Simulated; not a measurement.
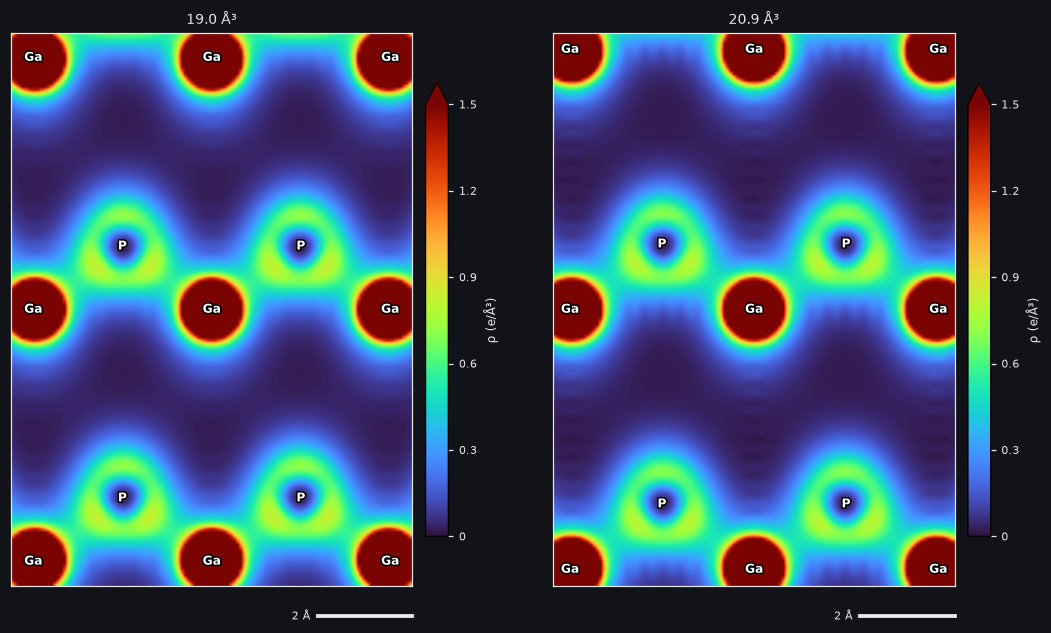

AlGaP2. The valence pseudo-density of cells scaled evenly to different volumes (given per atom above each panel), on the (100) plane of each (indices in the axes of the cell below), at one length scale and on one colour scale.

A structure from a database of computed crystals, not necessarily the ambient phase.

Theory: DFT PBE, scalar-relativistic, plane waves, PAW.

The density is the valence pseudo-density of a PAW calculation; it isn't the true density close to the nuclei.

The largest cell:

```
Al Ga P
1.0
     3.89608    0.00000    0.00000
     0.00000    3.89608    0.00000
     0.00000    0.00000    5.50200
Al Ga P
1 1 2
Direct
  0.50000 0.50000 0.50000
  0.00000 0.00000 0.00000
  0.00000 0.50000 0.25116
  0.50000 0.00000 0.74884
```

| volume (Å³/atom) | Ga–P contact in the plane (Å) | ρ at its midpoint (e/Å³) | pressure (GPa) | gap on the mesh (eV) | 
| --- | --- | --- | --- | --- |
| 19.00 | 2.313 | 0.583 | 9.3 | 1.48 | 
| 19.63 | 2.339 | ? | ? | ? | 
| 20.88 | 2.388 | 0.521 | 0.0 | 1.67 | 

What values belong in the row with question marks?

Over the known rows ln ρ falls by 1.50 per Å of Ga–P distance (the line through the two), which gives 0.561 e/Å³ at 2.339 Å; the calculation gives 0.561 e/Å³. For the pressure, a straight line in volume between the neighbouring rows gives 6.2 GPa; the calculation gives 5.7, lower because pressure rises ever faster on compression. For the gap on the mesh, a straight line in volume between the neighbouring rows gives 1.54 eV; the calculation gives 1.55.

Wall time of the runs with 4 atoms in the input: PBE fixed-volume relaxation (2 runs), 28 to 31 s each; PBE single point, 87 s. They ran on one thread of Arm Neoverse V2. Launch command: `dft run input.yaml --threads 1 --pin off --max-ram 2560MiB --backend cpu --events-out ev --progress --plain --runs-dir out`. Each time covers all that its run computed. The hosts were shared, so the times are rough. The program was a development build.
